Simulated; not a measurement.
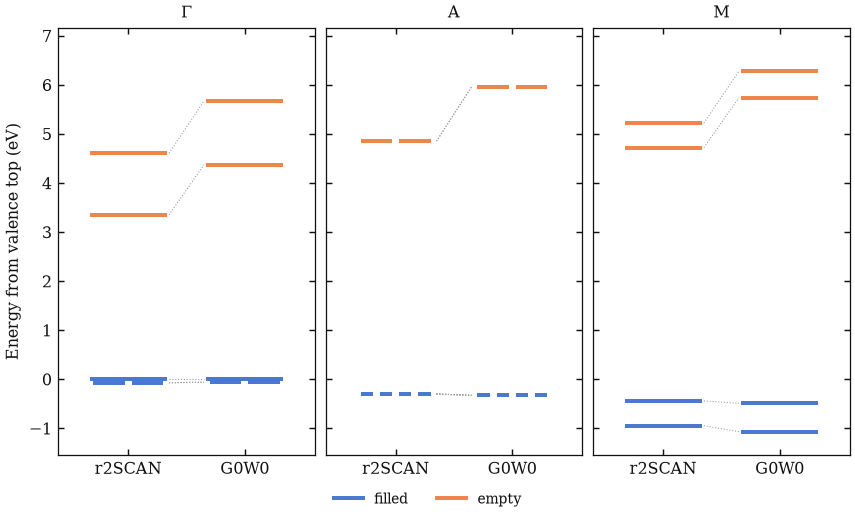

Levels at Γ, A and M in r2SCAN and in G0W0, each set counted from its own valence top. Degenerate partners of corrected states are drawn at the same energy.

System: wurtzite MgSe, space group P6_3mc (No. 186), 4 atoms in the cell, relaxed with r2SCAN; a = 4.223 Å, c = 6.813 Å (hexagonal axes). Starting point: r2SCAN, built-in PAW set, no spin polarisation, no spin-orbit coupling, 6×6×2 k mesh, 500 eV cutoff, fixed occupations. Many-body step: G0W0 with empty bands 170, screening cutoff 80 eV and frequency treatment contour deformation.

Question: What does G0W0 do to the gap?

Answer: Over the k points that were corrected, the smallest gap goes from 3.35 eV in r2SCAN (direct at Γ) to 4.37 eV in G0W0 (direct at Γ), a change of +1.02 eV (+30 %).

Question: Is the correction a rigid shift of the empty levels?

Answer: Counted from the valence top, the lowest empty level moves by +1.02 eV at Γ, +1.10 eV at A and +1.02 eV at M; over the 12 points that were corrected the shifts run from +0.97 to +1.16 eV: a spread of 0.19 eV on a mean of 1.06 eV, so one scissor shift describes this level only roughly. The top filled level also moves against the valence top, by −0.17 eV at K.

Question: What are the quasiparticle weights at the band edges?

Answer: The quasiparticle weight (renormalisation factor) lies between 0.78 and 0.83 for the top filled and first empty levels.

```csv
k point,r2SCAN direct gap (eV),G0W0 direct gap (eV)
Γ,3.35,4.37
A,5.15,6.28
M,5.16,6.22
```

The k mesh is coarse (spacing up to 0.46 Å⁻¹), so the values aren't converged. Spin-orbit coupling is left out, which matters for Se. The PAW data sets were made with another functional. The usual form of MgSe is rocksalt. Bands, cutoffs and mesh are finite, so these values aren't at the basis limit.

Cost: the run behind this (4 atoms in its input) took 2.5 min of wall time on 2 threads of Arm Neoverse V1, with a peak memory of 0.82 GiB. Command: `dft run input.yaml --threads 2 --pin off --max-ram 3686MiB --backend cpu --events-out ev --progress --plain --runs-dir out`. The host was shared, so the time is rough. The program was a development build.
